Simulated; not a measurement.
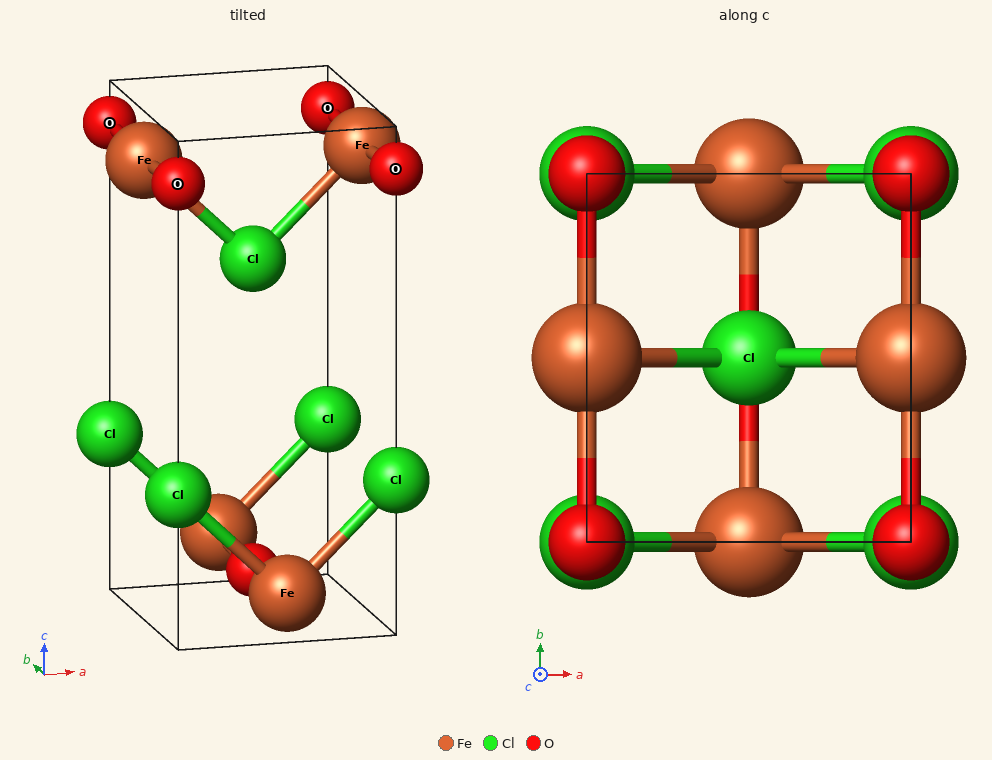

Ball-and-stick model, viewed slightly off an axis and along the c axis. The lines enclose the conventional unit cell; boundary atoms appear with their images. Cell: a = 3.30 Å, b = 3.75 Å, c = 7.65 Å, α = 90.00°, β = 90.00°, γ = 90.00°.

Note that this is a structure as deposited in the Crystallography Open Database, scaled to 100.1 % of the listed volume, and that it hasn't been relaxed. The program was used for an electronic-structure calculation on it.

State composition, symmetry and coordination.

Answer. The stoichiometry is FeClO. The structure has Pmmn (No. 59) symmetry and a primitive orthorhombic lattice. One cell contains 2 Fe, 2 Cl, 2 O, 6 atoms in all. Around each Fe lie four O and two Cl in a distorted octahedral arrangement (about 1.9 to 2.2 Å to O, 2.3 Å to Cl). Around each Cl lie two Fe in a bent arrangement at about 2.3 Å. The O atoms are each bonded to four Fe at about 1.9 to 2.2 Å. The contacts within bonding distance build FeClO layers parallel to (001).

Method used: DFT, PAW plane waves, PBEsol, spin-orbit. It ran with plane waves up to 420 eV, k-points about 0.38 Å⁻¹ apart, Fermi-Dirac smearing of 0.1 eV, spinor wavefunctions.

Which atoms carry magnetic moments in this run, and how do they order?

Answer. The state reached is antiferromagnetic. Sizes: Fe 3.1 μB; net moment 0.0 μB in the run's cell of 6 atoms.

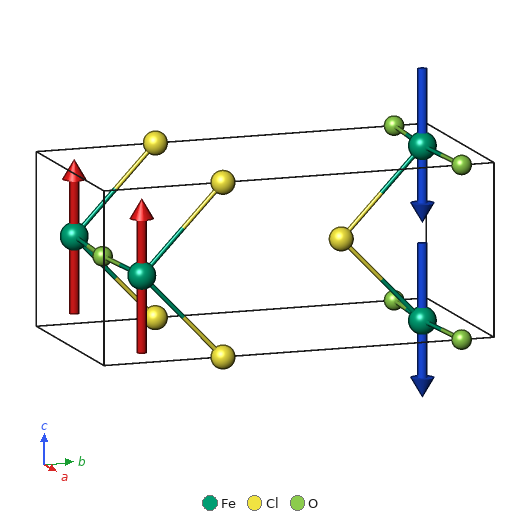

Site moments above 0.25 μB as arrows, small induced ones on non-metal atoms left out (red along the largest or up, blue against, purple across). The run's cell of 6 atoms is drawn, so axes and origin can differ from the first picture.

How large a gap does the method give, if there is one?

Answer. No gap: in this calculation bands cross the Fermi level.

List the Bader charges.

Answer. Fe +1.50 e; Cl -0.45 e; O -1.05 e.

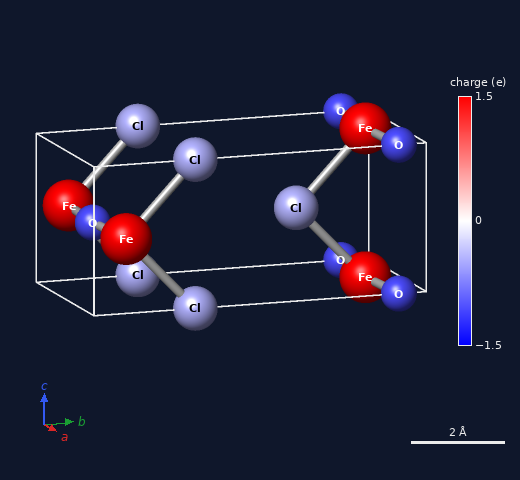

The atoms coloured by those charges. The run's cell of 6 atoms is drawn, so axes and origin can differ from the first picture.

Is the structure in equilibrium?

Answer. No. The largest force is 0.99 eV/Å, on O. The pressure is 1.6 GPa. The stress isn't hydrostatic: its largest component is 3.3 GPa in size.

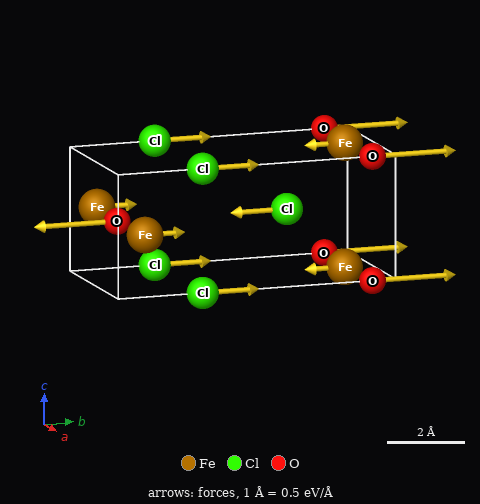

The forces as arrows. The run's cell of 6 atoms is drawn, so axes and origin can differ from the first picture.

The run behind this (6 atoms in its input) needed 1.9 min of wall time on 2 threads (processor not recorded). The program was a development build.
